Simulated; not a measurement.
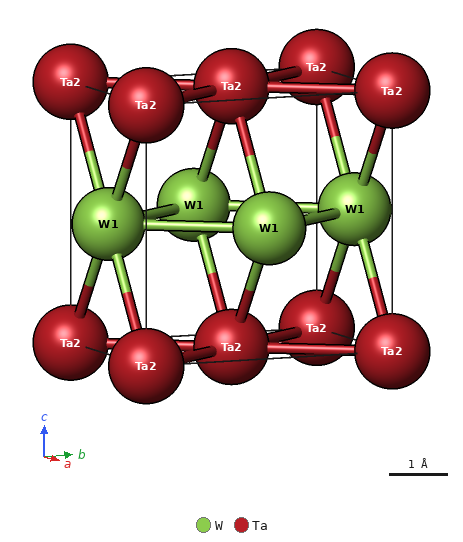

Fig. 1: The structure (ball-and-stick view of the cell 2 times as large as that of the calculation, set on its symmetry axes, seen slightly off an axis; atoms are numbered from 1 in the order of the input).

**Two runs on TaW**

System: TaW (Cmmm, 2 atoms in the cell).
Method of the first run: Kohn-Sham DFT of a periodic cell, HSE06, built-in PAW, no spin polarisation.

The structure derives from a Materials Project entry. Text and figures count atoms from 1; the logs count them from 0 in places.

### The input, the first run
```yaml
crystal:
  lattice:
    - [1.6248186962, -2.3223042598, 0.0]
    - [1.6248186962, 2.3223042598, 0.0]
    - [0.0, 0.0, 4.5513423185]
  atoms:
    - { symbol: W, position: [0.5, 0.5, 0.5] }
    - { symbol: Ta, position: [0.0, 0.0, 0.0] }
hamiltonian:
  xc: hse06
  pseudopotentials: { kind: paw }
kpoints:
  mp_grid: { grid: [6, 6, 4] }
scf:
  occupations: { method: fermi_dirac, width: 0.05 }
output:
  forces: true
  stress: true
  eigenvalues: true
```

Hardware: 1 × NVIDIA H100 80GB HBM3, 2 threads of AMD EPYC (Zen 3), 1656 GiB of memory available, shared host.

### Output, shortened to warnings, some set-up lines, iterations and results (the first run)
```
Warning: output.stress: scf.convergence.dr2_threshold = 1e-7 eV (the SCF's general default) is looser than the 2e-10 eV advised for a printed stress (1e-10 eV for each atom of the cell: 2). What an SCF threshold leaves in a stress goes as its square root, and in the free energy as the threshold itself, and one threshold admits the most on a small cell: of the crystals measured, under no hybrid …
Warning: output.stress: scf.exx.energy_threshold = 1e-6 eV is looser than the 2e-8 eV advised for a stress under a hybrid functional (1e-8 eV for each atom of the cell: 2). Every SCF of the exchange loop can meet its threshold on dr2 while the loop round them stops early: no threshold on dr2 bounds what that leaves in the stress. Set scf.exx.energy_threshold to 2e-8 eV or tighter. The threshold …
Basis set: ecut = 420 eV, 661 PW (Γ), exchange–correlation on 40×40×64 points (8 copies of the dense FFT grid, shifted against one another)
Symmetry: 8 space group operations
k-points: 39 of 144
Initial density: superposition of atomic densities (neutral atoms: chi_scale 0, normalization atom), corrected by the library's trained network
[...]
SCF iter   1: F=—  HF=-20317.196877 eV  |F-HF|=—  |Δ(HF+E_count)|=         —  Δρ=6.16e-3  dr2=1.83e-2  ethr=1.77e-3  ⟨swp⟩=5.0  Hψ=2655  notcnv=0
SCF iter   2: F=—  HF=-20317.193942 eV  |F-HF|=—  |Δ(HF+E_count)|=   2.93e-3  Δρ=3.98e-3  dr2=1.15e-2  ethr=6.79e-5  ⟨swp⟩=2.1  Hψ=1312  notcnv=0
SCF iter   3: F=—  HF=-20317.191676 eV  |F-HF|=—  |Δ(HF+E_count)|=   2.27e-3  Δρ=7.07e-4  dr2=2.48e-4  ethr=8.91e-7  ⟨swp⟩=3.3  Hψ=3019  notcnv=0
SCF iter   4: F=—  HF=-20317.191632 eV  |F-HF|=—  |Δ(HF+E_count)|=   4.38e-5  Δρ=2.23e-4  dr2=3.20e-5  ethr=8.91e-7  ⟨swp⟩=3.0  Hψ=1335  notcnv=0
SCF iter   5: F=—  HF=-20317.191629 eV  |F-HF|=—  |Δ(HF+E_count)|=   3.78e-6  Δρ=6.65e-5  dr2=2.54e-6  ethr=1.19e-7  ⟨swp⟩=2.2  Hψ=1246  notcnv=0
[... 14 lines ...]
SCF iter   2: F=—  HF=-20318.587591 eV  |F-HF|=—  |Δ(HF+E_count)|=   2.21e-6  Δρ=2.77e-5  dr2=1.09e-6  ethr=1.84e-8  ⟨swp⟩=3.1  Hψ=1521  notcnv=0
SCF iter   3: F=—  HF=-20318.587595 eV  |F-HF|=—  |Δ(HF+E_count)|=   4.15e-6  Δρ=3.47e-5  dr2=4.55e-7  ethr=2.47e-10  ⟨swp⟩=5.2  Hψ=2399  notcnv=0
SCF iter   4: F=—  HF=-20318.587596 eV  |F-HF|=—  |Δ(HF+E_count)|=   3.52e-7  Δρ=1.52e-5  dr2=6.17e-8  ethr=2.47e-10  ⟨swp⟩=4.6  Hψ=1887  notcnv=0  defer=2
SCF iter   5: F=-20318.587596 eV  HF=-20318.587596 eV  |F-HF|=6.23e-9  |Δ(HF+E_count)|=   2.72e-8  Δρ=3.32e-6  dr2=8.02e-9  ethr=1.81e-10  ⟨swp⟩=4.3  Hψ=1663  notcnv=0  …
SCF 3 converged in 5 iterations: F = -20318.587596 eV  dr2 = 8.02e-9
  Residual-converged pass: ⟨swp⟩=3.1  Hψ=1527  notcnv=0  max |occ|·‖R‖ = 2.3e-6 eV (tolerance 2.4e-6 eV)  dr2=8.03e-9  dr2_onsite=1.01e-10  max |Δocc| = 2.4e-11
hybrid outer 2: dexx = +6.908e-6 eV, tail = 2.47e-8 eV, Δε = 7.24e-3 eV (about 1.99e-4 eV left of the loop's levels)
hybrid SCF converged: 2 outer / 13 inner (+8 warm-up), last move |dexx| = 6.91e-6 eV, tail = 2.47e-8 eV
Stability not checked: this state was not tested for a lower state beside it, because the functional holds exact exchange (a hybrid, or Hartree-Fock), whose exchange loop this test does not read (fock_operator; see scf.lower_state_search)
Free energy (F): -20318.587596 eV
Frozen-core exchange: fock
Harris-Foulkes:  -20318.587596 eV  (|F-HF|=6.23e-9)
Internal energy: -20318.573265 eV  (E = F + TS)
E sigma→0 (E₀):  -20318.580430 eV
Entropy (-TS):   -0.014331 eV (-7.166 meV/atom)
Fermi energy:    19.562726 eV
--- Per-component energies (eV) ---
  E_band       = -251.032906
  E_kinetic    = 811.174832
  E_local      = -1168.340555  (includes V_loc(G=0)·N_el)
  E_nonlocal   = 18.301307
  E_hartree    = 409.757405
  E_xc         = -385.972395
  E_vxc        = -350.707627  (∫ρ·V_xc dr)
  E_exx        = -76.145114  (= α·E_x^exact, valence–valence)
  E_paw        = -16981.427339  (= ΣΔE_a)
  E_vpaw       = -228.684737  (= ΣTr[D̂ρ^β])
  E_aug_tail   = 0.000088  (compensation charges beyond the density's cutoff)
  E_ewald      = -2939.645670
  E_core_change = -6.275824  (= ΣΔE_core)
  E_smearing   = -0.014331  (= −TS)
  E_closure    = 0.000001  (closes the sum)
  Σ components = -20318.587596   (vs F -20318.587596, Δ=0.00e0)
--- Forces (eV/Å), atoms counted from 1 ---
  atom   1  W     -0.00000000    -0.00000000     0.00000000
  atom   2  Ta     0.00000000     0.00000000     0.00000000
  max |Σ_I F_I| component: 4.93e-30 eV/Å
--- Stress (GPa, compression-positive) ---
       -5.934811       0.000000       0.000000
        0.000000      -4.527323      -0.000000
        0.000000      -0.000000      -6.568578
  P = ⅓ Tr σ = -5.6769 GPa (-56.769 kbar)
```

For the second run the input was changed thus:
```diff
-  xc: hse06
+  xc: pbe0
```

What does this change do to the results?

The total energies belong to different methods, so their difference says nothing on which is more stable or more accurate. The pressure goes from −5.68 to −6.65 GPa. The functional changes from HSE06 to PBE0. The SCF takes 29 iterations against 21.

### Output, shortened to warnings, some set-up lines, iterations and results (the second run)
```
Warning: output.stress: scf.convergence.dr2_threshold = 1e-7 eV (the SCF's general default) is looser than the 2e-10 eV advised for a printed stress (1e-10 eV for each atom of the cell: 2). What an SCF threshold leaves in a stress goes as its square root, and in the free energy as the threshold itself, and one threshold admits the most on a small cell: of the crystals measured, under no hybrid …
Warning: output.stress: scf.exx.energy_threshold = 1e-6 eV is looser than the 2e-8 eV advised for a stress under a hybrid functional (1e-8 eV for each atom of the cell: 2). Every SCF of the exchange loop can meet its threshold on dr2 while the loop round them stops early: no threshold on dr2 bounds what that leaves in the stress. Set scf.exx.energy_threshold to 2e-8 eV or tighter. The threshold …
Basis set: ecut = 420 eV, 661 PW (Γ), exchange–correlation on 40×40×64 points (8 copies of the dense FFT grid, shifted against one another)
Symmetry: 8 space group operations
k-points: 39 of 144
Initial density: superposition of atomic densities (neutral atoms: chi_scale 0, normalization atom), corrected by the library's trained network
[...]
SCF iter   1: F=—  HF=-20317.197091 eV  |F-HF|=—  |Δ(HF+E_count)|=         —  Δρ=6.18e-3  dr2=1.84e-2  ethr=1.77e-3  ⟨swp⟩=5.0  Hψ=2655  notcnv=0
SCF iter   2: F=—  HF=-20317.194122 eV  |F-HF|=—  |Δ(HF+E_count)|=   2.97e-3  Δρ=3.98e-3  dr2=1.15e-2  ethr=6.80e-5  ⟨swp⟩=2.1  Hψ=1315  notcnv=0
SCF iter   3: F=—  HF=-20317.191850 eV  |F-HF|=—  |Δ(HF+E_count)|=   2.27e-3  Δρ=7.07e-4  dr2=2.48e-4  ethr=8.91e-7  ⟨swp⟩=3.3  Hψ=3017  notcnv=0
SCF iter   4: F=—  HF=-20317.191805 eV  |F-HF|=—  |Δ(HF+E_count)|=   4.41e-5  Δρ=2.23e-4  dr2=3.21e-5  ethr=8.91e-7  ⟨swp⟩=3.0  Hψ=1334  notcnv=0
SCF iter   5: F=—  HF=-20317.191802 eV  |F-HF|=—  |Δ(HF+E_count)|=   3.79e-6  Δρ=6.65e-5  dr2=2.53e-6  ethr=1.19e-7  ⟨swp⟩=2.2  Hψ=1247  notcnv=0
[... 24 lines ...]
SCF 4 converged in 8 iterations: F = -20313.660262 eV  dr2 = 6.90e-9
SCF iter   1: F=—  HF=-20313.660261 eV  |F-HF|=—  |Δ(HF+E_count)|=         —  Δρ=3.35e-6  dr2=7.42e-9  ethr=4.94e-10  ⟨swp⟩=4.8  Hψ=1658  notcnv=0
SCF iter   2: F=—  HF=-20313.660261 eV  |F-HF|=—  |Δ(HF+E_count)|=  9.31e-10  Δρ=3.23e-6  dr2=1.44e-8  ethr=2.71e-11  ⟨swp⟩=4.1  Hψ=1528  notcnv=0  defer=3
SCF iter   3: F=-20313.660261 eV  HF=-20313.660261 eV  |F-HF|=1.09e-10  |Δ(HF+E_count)|=   2.08e-9  Δρ=6.48e-7  dr2=1.67e-10  ethr=2.71e-11  ⟨swp⟩=3.5  Hψ=1387  notcnv=0  …
SCF 5 converged in 3 iterations: F = -20313.660261 eV  dr2 = 1.67e-10
  Residual-converged pass: ⟨swp⟩=3.0  Hψ=1338  notcnv=0  max |occ|·‖R‖ = 2.4e-6 eV (tolerance 2.4e-6 eV)  dr2=1.59e-10  dr2_onsite=3.17e-12  max |Δocc| = 7.4e-13
hybrid outer 4: dexx = +8.873e-10 eV, tail = 3.44e-10 eV, Δε = 7.24e-5 eV (about 1.65e-5 eV left of the loop's levels), ΔF = 6.31e-30 eV/Å (tail 1.43e-30)
hybrid SCF converged: 4 outer / 21 inner (+8 warm-up), last move |dexx| = 8.87e-10 eV, tail = 3.44e-10 eV
Stability not checked: this state was not tested for a lower state beside it, because the functional holds exact exchange (a hybrid, or Hartree-Fock), whose exchange loop this test does not read (fock_operator; see scf.lower_state_search)
Free energy (F): -20313.660261 eV
Frozen-core exchange: fock
Harris-Foulkes:  -20313.660261 eV  (|F-HF|=1.09e-10)
Internal energy: -20313.657894 eV  (E = F + TS)
E sigma→0 (E₀):  -20313.659077 eV
Entropy (-TS):   -0.002368 eV (-1.184 meV/atom)
Fermi energy:    19.482392 eV
--- Per-component energies (eV) ---
  E_band       = -260.810722
  E_kinetic    = 811.025100
  E_local      = -1168.472954  (includes V_loc(G=0)·N_el)
  E_nonlocal   = 18.396659
  E_hartree    = 409.869533
  E_xc         = -373.379737
  E_vxc        = -340.858462  (∫ρ·V_xc dr)
  E_exx        = -87.159815  (= α·E_x^exact, valence–valence)
  E_paw        = -16977.983272  (= ΣΔE_a)
  E_vpaw       = -226.320626  (= ΣTr[D̂ρ^β])
  E_aug_tail   = 0.000088  (compensation charges beyond the density's cutoff)
  E_ewald      = -2939.645670
  E_core_change = -6.307827  (= ΣΔE_core)
  E_smearing   = -0.002368  (= −TS)
  E_closure    = 0.000000  (closes the sum)
  Σ components = -20313.660261   (vs F -20313.660261, Δ=0.00e0)
--- Forces (eV/Å), atoms counted from 1 ---
  atom   1  W     -0.00000000    -0.00000000     0.00000000
  atom   2  Ta    -0.00000000     0.00000000     0.00000000
  max |Σ_I F_I| component: 5.42e-30 eV/Å
--- Stress (GPa, compression-positive) ---
       -7.643208       0.000000       0.000000
        0.000000      -5.459629      -0.000000
        0.000000      -0.000000      -6.832189
  P = ⅓ Tr σ = -6.6450 GPa (-66.450 kbar)
```

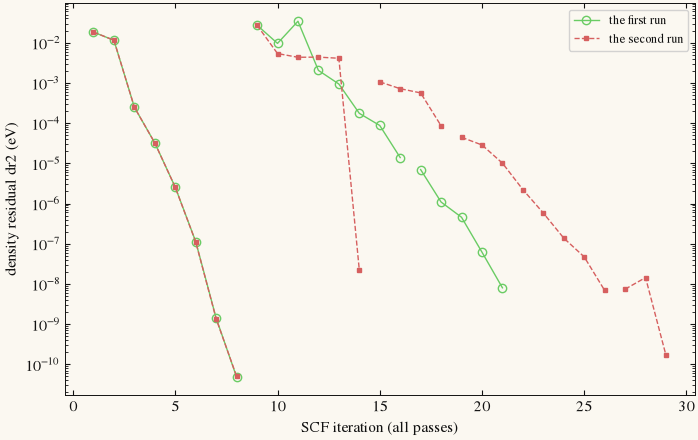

Fig. 2: Convergence of the two runs: density residual dr2 against the SCF iteration. A break in a curve parts two SCF passes. The first run takes 21 iterations in all, and the second run takes 29.

### The two runs side by side

```tsv
quantity	the first run	the second run
outcome	converged	converged
free energy per atom (eV)	−10159.2938	−10156.8301
energy per atom, smearing taken to zero (eV)	−10159.2902	−10156.8295
gap on the mesh (eV)	0.00	0.00
pressure (GPa)	−5.68	−6.65
largest force (eV/Å)	0.000	0.000
SCF iterations	21	29
irreducible k-points	39	39
plane waves at Γ	661	661
wall time (shared host)	22 s	21 s
```

For both runs: Warnings: the exchange loop's threshold is looser than advised for the stress; the SCF threshold is looser than advised for the printed stress. Spin–orbit coupling is left out, which matters for Ta and W. For the first run: The cell is under a tension of 5.7 GPa at this level, so it is not at its volume of zero pressure. For the second run: The cell is under a tension of 6.6 GPa at this level, so it is not at its volume of zero pressure.
